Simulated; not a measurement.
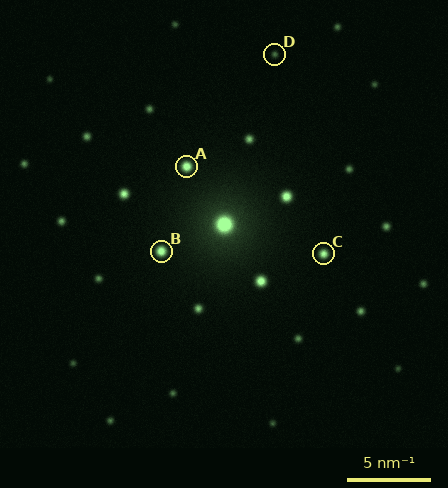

Simulated selected-area electron diffraction pattern (80 kV, kinematic approximation, thin crystal, B = 0.5 Å² for all atoms). The zone axis points towards the electron source and the pattern is seen from the source side.

Zr, space group P6_3/mmc (No. 194), a = 3.18 Å, c = 5.12 Å (hexagonal axes). Structure: the geometry relaxed with DFT PBEsol, scalar-relativistic, plane waves, PAW.

```
Zr
1.0
     3.18452    0.00000    0.00000
    -1.59226    2.75787    0.00000
     0.00000    0.00000    5.11630
Zr
2
Cartesian
  0.0000 1.8386 1.2791
  1.5923 0.9193 3.8372
```

Spot A is indexed 0 -1 1 and spot B 1 -1 -1.

Question: Give hkl for C, D.

Answer: C = −A − B = -1 2 0 (d = 1.592 Å). D = 2A − 2B = -2 0 4 (d = 0.938 Å).

Question: Give [uvw].

Answer: The cross product of A and B is parallel to [211]; every spot obeys hu + kv + lw = 0.

The PBEsol cell relaxation behind this (2 atoms in its input) took 43 s on one thread (processor not recorded). The program was a development build.
